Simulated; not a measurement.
## Geometry relaxation of Ta$_{2}$Si (part 2 of 2)

The same run, continued: Ta$_{2}$Si (I4/mcm, 12 atoms in the cell); DFT PBEsol, scalar-relativistic, plane waves, PAW, no spin polarisation; cutoff 420 eV, 6×6×8 k-mesh, Gaussian smearing of 0.1 eV. The structure derives from a Materials Project entry. It belongs to a series of runs on one base structure; here: strain along c alone, the other axes held, atoms relaxed: -2.0 %.

Geometry of the input (Å; fractional positions):
```
6.1368  0.0000  0.0000
0.0000  6.1368  0.0000
0.0000  0.0000  4.9390
Ta 0.3372  0.1628  0.5000
Ta 0.8372  0.3372  0.5000
Ta 0.1628  0.3372  0.0000
Ta 0.6628  0.1628  0.0000
Ta 0.8372  0.6628  0.0000
Ta 0.3372  0.8372  0.0000
Ta 0.6628  0.8372  0.5000
Ta 0.1628  0.6628  0.5000
Si 0.0000  0.0000  0.2500
Si 0.0000  0.0000  0.7500
Si 0.5000  0.5000  0.7500
Si 0.5000  0.5000  0.2500
```

### Output, continued
```
  k-point 0: bands = ["-49.5536", "-49.5080", "-49.5017", "-49.5017", "-49.4905", "-49.4839", "-49.4579", "-49.4579", "-16.4893", "-16.4307", "-16.3106", "-16.3048", "-16.3048", "-16.2999", "-16.2451", "-16.2451", "-16.2394", "-16.1954", "-16.1954", "-16.1795", "-16.0981", "-16.0815", "-16.0309", "-15.9691", "-15.9353", "-15.8178", "-15.8178", "-15.7341", "-15.7341", "-15.6548", "-15.6548", "-15.6347", "5.8440", "7.9487", "10.6250", "10.7931", "11.6529", "11.6529", "12.4989", "13.0242", "13.1848", "13.6824", "13.6824", "14.4108", "14.4108", "14.7268", "15.4593", "15.4593", "15.6136", "15.6344", "15.6344", "15.7566", "16.0170", "16.5168", "16.9359", "17.0029", "17.0029", "17.0950", "17.8012", "18.2426", "18.2925", "18.5104", "18.8050", "18.8050", "19.0768", "19.3505", "19.3505", "19.6634", "19.6634", "19.8337", "21.1792", "21.6743"]
  k-point 1: bands = ["-49.5509", "-49.5074", "-49.5000", "-49.5000", "-49.4912", "-49.4866", "-49.4596", "-49.4596", "-16.4600", "-16.4213", "-16.3469", "-16.3402", "-16.3342", "-16.3342", "-16.2306", "-16.2077", "-16.2077", "-16.1976", "-16.1976", "-16.1893", "-16.0796", "-16.0435", "-16.0328", "-15.9782", "-15.9097", "-15.8452", "-15.8452", "-15.7116", "-15.7116", "-15.6679", "-15.6552", "-15.6552", "5.9539", "8.0083", "10.2228", "10.3809", "11.6899", "11.6899", "13.0709", "13.3093", "13.3698", "13.5446", "13.5446", "14.4986", "14.4986", "14.6206", "15.1162", "15.5047", "15.5047", "15.6457", "15.6457", "15.7509", "16.5155", "16.5997", "16.7070", "17.0504", "17.0504", "17.4352", "17.6570", "17.9990", "18.2825", "18.6175", "18.6175", "18.7597", "18.9946", "19.4698", "19.4698", "19.6274", "19.6274", "20.2057", "20.4789", "21.3581"]
  k-point 2: bands = ["-49.5434", "-49.5055", "-49.4953", "-49.4953", "-49.4942", "-49.4931", "-49.4643", "-49.4643", "-16.4183", "-16.4007", "-16.3947", "-16.3768", "-16.3583", "-16.3583", "-16.2416", "-16.2416", "-16.2171", "-16.2061", "-16.1228", "-16.1228", "-16.0740", "-16.0383", "-16.0031", "-15.9513", "-15.8904", "-15.8904", "-15.8614", "-15.7611", "-15.6815", "-15.6815", "-15.6558", "-15.6558", "6.2776", "8.1854", "9.2661", "9.8770", "11.8108", "11.8108", "13.1973", "13.1973", "13.6668", "14.0148", "14.1811", "14.3686", "14.5755", "14.7308", "14.7308", "15.5965", "15.5965", "15.7026", "15.7026", "15.7156", "16.5286", "17.0126", "17.0823", "17.1118", "17.1118", "17.2241", "17.5206", "17.6866", "18.2467", "18.2467", "18.2703", "18.8099", "19.1662", "19.3588", "19.3588", "19.5448", "19.9213", "19.9213", "20.8405", "21.1232"]
  k-point 49: bands = ["-49.5090", "-49.5090", "-49.5090", "-49.5090", "-49.4799", "-49.4799", "-49.4799", "-49.4799", "-16.3482", "-16.3482", "-16.3482", "-16.3482", "-16.3278", "-16.3278", "-16.3278", "-16.3278", "-16.1737", "-16.1737", "-16.1737", "-16.1737", "-15.9977", "-15.9977", "-15.9977", "-15.9977", "-15.8957", "-15.8957", "-15.8957", "-15.8957", "-15.6605", "-15.6605", "-15.6605", "-15.6605", "8.1917", "8.1917", "8.1917", "8.1917", "12.2988", "12.2988", "12.2988", "12.2988", "14.4481", "14.4481", "14.4481", "14.4481", "15.3352", "15.3352", "15.3352", "15.3352", "15.8731", "15.8731", "15.8731", "15.8731", "16.0899", "16.0899", "16.0899", "16.0899", "16.9938", "16.9938", "16.9938", "16.9938", "18.9328", "18.9328", "18.9328", "18.9328", "20.0095", "20.0095", "20.0095", "20.0095", "21.1007", "21.1007", "21.1007", "21.1007"]
--- Relaxed structure (3 steps of the walk, 2 accepted, 0 SCFs on fresh bases) ---
  F+E_penalty+E_count = -80945.16139086 eV   max|allowed force component| = 3.094e-4 eV/Å
  atoms:
    - { symbol: Ta, position: [0.3373358701937926, 0.16266412980620748, 0.5] }
    - { symbol: Ta, position: [0.8373358701937925, 0.3373358701937926, 0.5] }
    - { symbol: Ta, position: [0.16266412980620748, 0.3373358701937926, -1.221745489835757e-37] }
    - { symbol: Ta, position: [0.6626641298062075, 0.16266412980620748, -4.6013791175632416e-38] }
    - { symbol: Ta, position: [0.8373358701937925, 0.6626641298062075, 3.0146966632310887e-38] }
    - { symbol: Ta, position: [0.3373358701937926, 0.8373358701937925, -1.221745489835757e-37] }
    - { symbol: Ta, position: [0.6626641298062075, 0.8373358701937925, 0.5] }
    - { symbol: Ta, position: [0.16266412980620748, 0.6626641298062075, 0.5] }
    - { symbol: Si, position: [0.0, 2.9445595933834454e-21, 0.25] }
    - { symbol: Si, position: [0.0, 2.9445595933834454e-21, 0.75] }
    - { symbol: Si, position: [0.5, 0.5, 0.75] }
    - { symbol: Si, position: [0.5, 0.5, 0.25] }
```

### Trajectory as extended XYZ (Å, eV, eV/Å), 3 frames, from step=1 to step=3
```
12
Lattice="6.1368 0.0000 0.0000 0.0000 6.1368 0.0000 0.0000 0.0000 4.9390" Properties=species:S:1:pos:R:3:forces:R:3 step=1 energy=-80945.16119
Ta    2.0691    0.9993    2.4695    0.0236  -0.0236   0.0000
Ta    5.1374    2.0691    2.4695    0.0236   0.0236   0.0000
Ta    0.9993    2.0691    0.0000   -0.0236   0.0236   0.0000
Ta    4.0677    0.9993    0.0000   -0.0236  -0.0236   0.0000
Ta    5.1374    4.0677    0.0000    0.0236  -0.0236   0.0000
Ta    2.0691    5.1374    0.0000    0.0236   0.0236   0.0000
Ta    4.0677    5.1374    2.4695   -0.0236   0.0236   0.0000
Ta    0.9993    4.0677    2.4695   -0.0236  -0.0236   0.0000
Si    0.0000    0.0000    1.2348    0.0000   0.0000   0.0000
Si    0.0000    0.0000    3.7043    0.0000   0.0000   0.0000
Si    3.0684    3.0684    3.7043    0.0000   0.0000   0.0000
Si    3.0684    3.0684    1.2348    0.0000   0.0000   0.0000
12
Lattice="6.1368 0.0000 0.0000 0.0000 6.1368 0.0000 0.0000 0.0000 4.9390" Properties=species:S:1:pos:R:3:forces:R:3 step=2 energy=-80945.15995 accepted=F
Ta    2.0730    0.9954    2.4695   -0.0625   0.0625   0.0000
Ta    5.1414    2.0730    2.4695   -0.0625  -0.0625   0.0000
Ta    0.9954    2.0730    0.0000    0.0625  -0.0625   0.0000
Ta    4.0638    0.9954    0.0000    0.0625   0.0625   0.0000
Ta    5.1414    4.0638    0.0000   -0.0625   0.0625   0.0000
Ta    2.0730    5.1414    0.0000   -0.0625  -0.0625   0.0000
Ta    4.0638    5.1414    2.4695    0.0625  -0.0625   0.0000
Ta    0.9954    4.0638    2.4695    0.0625   0.0625   0.0000
Si    0.0000    0.0000    1.2348    0.0000   0.0000   0.0000
Si    0.0000    0.0000    3.7043    0.0000   0.0000   0.0000
Si    3.0684    3.0684    3.7043    0.0000   0.0000   0.0000
Si    3.0684    3.0684    1.2348    0.0000   0.0000   0.0000
12
Lattice="6.1368 0.0000 0.0000 0.0000 6.1368 0.0000 0.0000 0.0000 4.9390" Properties=species:S:1:pos:R:3:forces:R:3 step=3 energy=-80945.16139
Ta    2.0701    0.9982    2.4695   -0.0003   0.0003   0.0000
Ta    5.1385    2.0701    2.4695   -0.0003  -0.0003   0.0000
Ta    0.9982    2.0701    0.0000    0.0003  -0.0003   0.0000
Ta    4.0666    0.9982    0.0000    0.0003   0.0003   0.0000
Ta    5.1385    4.0666    0.0000   -0.0003   0.0003   0.0000
Ta    2.0701    5.1385    0.0000   -0.0003  -0.0003   0.0000
Ta    4.0666    5.1385    2.4695    0.0003  -0.0003   0.0000
Ta    0.9982    4.0666    2.4695    0.0003   0.0003   0.0000
Si    0.0000    0.0000    1.2348    0.0000   0.0000   0.0000
Si    0.0000    0.0000    3.7043    0.0000   0.0000   0.0000
Si    3.0684    3.0684    3.7043    0.0000   0.0000   0.0000
Si    3.0684    3.0684    1.2348    0.0000   0.0000   0.0000
```

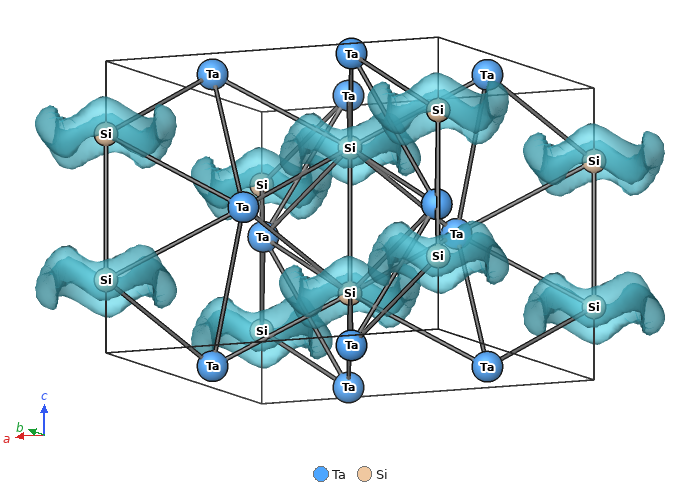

Isosurface of the electron localisation function at 0.7 (cyan), seen at an oblique angle. Core shells and regions of very low density are left out. Sticks mark near contacts. The outline is the cell set on symmetry axes. Profiles from the grid: Si–Si (2.47 Å): the ELF peaks at about 0.65 between the atoms. Ta–Si (2.61 Å): the ELF is about 0.30 at the midpoint. The plotted fields are those of the smooth pseudo-waves, so they aren't physical inside the PAW spheres.

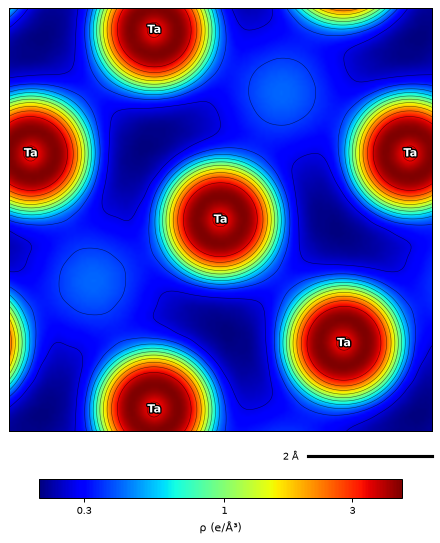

Valence charge density (pseudo) on the (001) plane of the conventional cell. Ta–Ta (2.82 Å): ρ at the midpoint is about 0.32 e/Å³. Away from the nuclei the density in this plane falls to 0.2 e/Å³ at its lowest.

### Summary

| quantity | value |
| --- | --- |
| outcome | converged |
| space group (tolerance 0.01 Å) | I4/mcm (140) |
| electrons treated | 120 |
| free energy | −80945.1614 eV |
| Fermi energy | 18.114 eV |
| gap on the k-point mesh | none (metallic) |
| pressure | 4.74 GPa |
| final volume | 186.00 Å³ |
| largest force (length of the vector) at the end | under 0.001 eV/Å |
| final cell | a = 6.137 Å, b = 6.137 Å, c = 4.939 Å, α = 90.00°, β = 90.00°, γ = 90.00° |
| wall time | 3.1 min |
| peak memory | 0.73 GiB |

### Notes

Warnings of the run: the SCF threshold is looser than advised for the printed stress. Spin–orbit coupling is left out, which matters for Ta.

Hardware used: one thread of Arm Neoverse V1. The host was shared with other jobs. The program was a development build.
